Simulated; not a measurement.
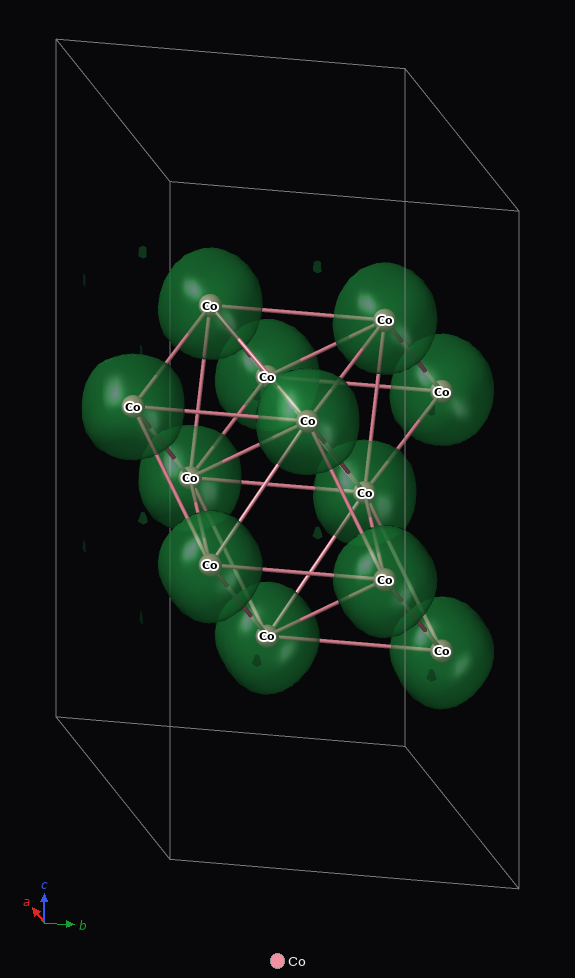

The picture shows: Co (slab). Isosurfaces of the magnetisation density (up minus down) at +0.2 (green) and −0.2 e/Å³ (red), seen at an oblique angle. Sticks mark near contacts.

Spin-polarised.

These are results of DFT PBE+D3(BJ), scalar-relativistic, plane waves, PAW, not measurements.

In a PAW calculation such maps are meaningful between the atoms, not at the nuclei.

```cif
data_structure
_symmetry_space_group_name_H-M 'P 1'
_symmetry_Int_Tables_number 1
_cell_length_a 4.9380
_cell_length_b 4.9380
_cell_length_c 20.9932
_cell_angle_alpha 90.000
_cell_angle_beta 90.000
_cell_angle_gamma 120.000
_cell_volume 443.31
loop_
_atom_site_label
_atom_site_type_symbol
_atom_site_fract_x
_atom_site_fract_y
_atom_site_fract_z
_atom_site_occupancy
Co1 Co 0.16667 0.33333 0.40489 1
Co2 Co 0.16667 0.83333 0.40489 1
Co3 Co 0.66667 0.33333 0.40489 1
Co4 Co 0.66667 0.83333 0.40489 1
Co5 Co 0.33333 0.16667 0.49946 1
Co6 Co 0.33333 0.66667 0.49946 1
Co7 Co 0.83333 0.16667 0.49946 1
Co8 Co 0.83333 0.66667 0.49946 1
Co9 Co 0.16667 0.33333 0.59402 1
Co10 Co 0.16667 0.83333 0.59402 1
Co11 Co 0.66667 0.33333 0.59402 1
Co12 Co 0.66667 0.83333 0.59402 1
```

> Which atoms carry the moments, and with what signs?

The largest spin moments sit on Co: +1.8 μB (×12) in one cell of 12 atoms: parallel moments (a ferromagnetic arrangement) in this solution. The cell of the calculation (12 atoms) carries 20.7 μB of net spin moment. Only one sign reaches the isovalue.

Cost: the PBE+D3(BJ) relaxation behind this (12 atoms in its input) needed 65 s on 4 threads of Intel Xeon Platinum 8488C (Sapphire Rapids), with a peak memory of 1.8 GiB. Launch command: `dft run input.yaml --threads 4 --pin off --max-ram 10240MiB --backend cpu --events-out ev --progress --plain --runs-dir out`. The host was shared, so the time is rough. The program was a development build.
